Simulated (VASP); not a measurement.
# AgCl: 7 runs along one coordinate

System: AgCl (Fm-3m, 2 atoms in the cell).
Method: Kohn-Sham DFT of a periodic cell, PBEsol, VASP PAW PBE potentials, recommended, no spin polarisation (VASP 6.6.1).

The 7 runs differ only in the geometry, by an even scaling of the cell at fixed fractional positions. The structure derives from an entry of the Crystallography Open Database.

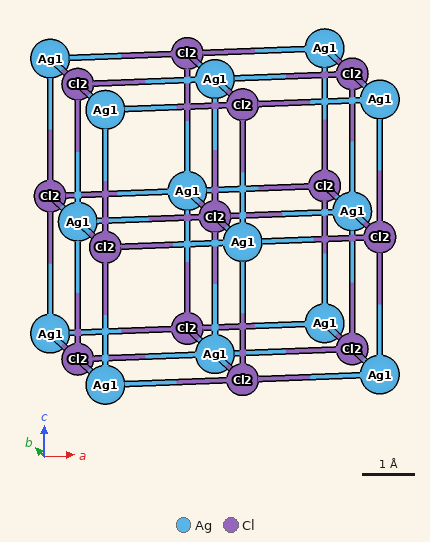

Figure 1. The structure of run 4 (ball-and-stick view of the cell 4 times as large as that of the calculation, set on its symmetry axes, seen slightly off an axis; atoms are numbered from 1 in the order of the input).

**INCAR of run 4**
```
SYSTEM = AgCl
PREC     = Accurate       ! precision mode
ENCUT    = 520            ! plane-wave cutoff, eV
EDIFF    = 1E-7           ! SCF threshold, eV
ISMEAR   = -1             ! smearing method
SIGMA    = 0.05           ! smearing width, eV
LREAL    = .FALSE.        ! projectors in reciprocal space
LASPH    = .TRUE.         ! aspherical terms in the spheres
NELM     = 60             ! most SCF steps
ALGO     = Normal         ! electronic algorithm
ISIF     = 2              ! what is computed and relaxed
LWAVE    = .FALSE.        ! write WAVECAR
LCHARG   = .TRUE.         ! write CHGCAR
GGA      = PS             ! functional
LELF     = .TRUE.         ! ELF
LVHAR    = .TRUE.       
NBANDS   = 16             ! bands
```

**KPOINTS of run 4**
```
Automatic mesh
0
G
  8 8 8
  0 0 0
```

**POSCAR of run 4**
```
AgCl
1.0
    0.0000000000      2.7350000000      2.7350000000
    2.7350000000      0.0000000000      2.7350000000
    2.7350000000      2.7350000000      0.0000000000
Ag Cl
1 1
Direct
    0.0000000000      0.0000000000      0.0000000000
    0.5000000000      0.5000000000      0.5000000000
```

Command:
```bash
cat potpaw_PBE.64/Ag/POTCAR potpaw_PBE.64/Cl/POTCAR > POTCAR
mpirun -np 1 vasp_std > vasp.out
```

Run 6 has the same physical settings and fractional positions; its lattice vectors (Å) are:
```
   0.000000    2.770991    2.770991
   2.770991    0.000000    2.770991
   2.770991    2.770991    0.000000
```

**Results, with one run withheld**

```tsv
run	volume per atom (Å³)	free energy per atom, from the lowest run given (meV)	pressure (GPa)	gap on the mesh (eV)
1	19.231	8.92	3.09	0.73
2	19.640	2.71	1.64	0.72
3	20.049	0.00	0.35	0.72
4	20.458	0.34	−0.78	0.72
5	20.868	3.41	−1.77	0.73
6	21.277	?	?	?
7	21.686	16.40	−3.41	0.74
```

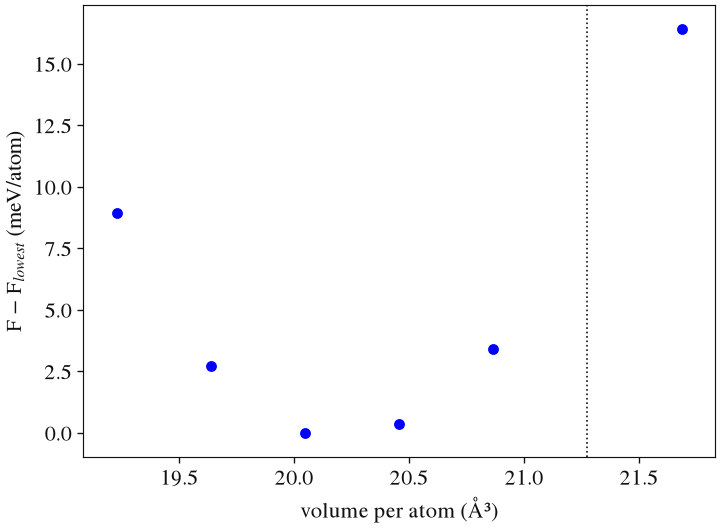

Figure 2. Free energy per atom of the runs given; the dotted line marks run 6.

What should run 6 give?

A cubic polynomial in V^(−2/3) (the Birch–Murnaghan form), fitted to the 6 runs given, misses them by at most 0.01 meV per atom. With x = V^(−2/3) − 0.13440 Å⁻², it reads F = −0.13876 − 364.93 x + 4.392e+05 x² + 2.0243e+06 x³ (meV per atom). At run 6 it gives 8.86 meV per atom, and the run itself gives 8.86. The slope of the fit gives a pressure −dF/dV of −2.56 GPa there, and the run prints −2.64 GPa. The two needn't agree exactly: the fit is approximate, and the printed stress carries an error of its own. The fit has its minimum at 20.202 Å³ per atom, where V d²F/dV² gives 56.6 GPa: the bulk modulus at this level, since symmetry fixes the shape and the positions.

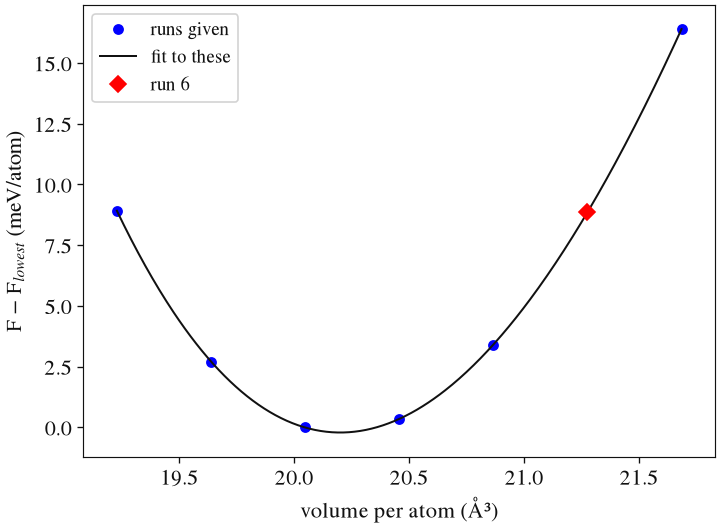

Figure 3. The fit and the withheld run.

**OSZICAR and lines of OUTCAR (run 6)**
```
N       E                     dE             d eps       ncg     rms          rms(c)
DAV:   1     0.977458263890E+02    0.97746E+02   -0.88246E+03   952   0.102E+03
DAV:   2    -0.252638330359E+01   -0.10027E+03   -0.92434E+02  1160   0.219E+02
DAV:   3    -0.618118149259E+01   -0.36548E+01   -0.36461E+01  1152   0.437E+01
DAV:   4    -0.620665555209E+01   -0.25474E-01   -0.25471E-01  1232   0.396E+00
DAV:   5    -0.620699676060E+01   -0.34121E-03   -0.34121E-03  1112   0.447E-01    0.647E+00
DAV:   6    -0.604706468949E+01    0.15993E+00   -0.28203E-01  1232   0.704E+00    0.421E+00
DAV:   7    -0.604430280967E+01    0.27619E-02   -0.67644E-02  1048   0.171E+00    0.195E+00
DAV:   8    -0.604290237041E+01    0.14004E-02   -0.40688E-03  1128   0.651E-01    0.300E-01
DAV:   9    -0.604286988952E+01    0.32481E-04   -0.38291E-04  1176   0.266E-01    0.515E-02
DAV:  10    -0.604289940459E+01   -0.29515E-04   -0.51565E-05  1144   0.629E-02    0.117E-02
DAV:  11    -0.604290167029E+01   -0.22657E-05   -0.17424E-06  1208   0.101E-02    0.205E-03
DAV:  12    -0.604290161733E+01    0.52959E-07   -0.81524E-08   848   0.194E-03
   1 F= -.60429016E+01 E0= -.60428962E+01  d E =-.107870E-04
[... from OUTCAR:]
  free energy    TOTEN  =        -6.04290162 eV
  energy without entropy =       -6.04289083  energy(sigma->0) =       -6.04289622
 E-fermi :   4.1850     XC(G=0): -10.2278     alpha+bet : -9.8176
  free  energy   TOTEN  =        -6.0429016173 eV
  energy  without entropy=       -6.0428908303  energy(sigma->0) =       -6.04289622
```

Wall time of the runs with 2 atoms in the input: PBEsol equation of state (6 runs), 12 to 17 s each; PBEsol single point, 16 s. They ran on one MPI rank of AMD EPYC 7R13 (Zen 3). This isn't a like-for-like benchmark. The hosts were shared with other jobs.
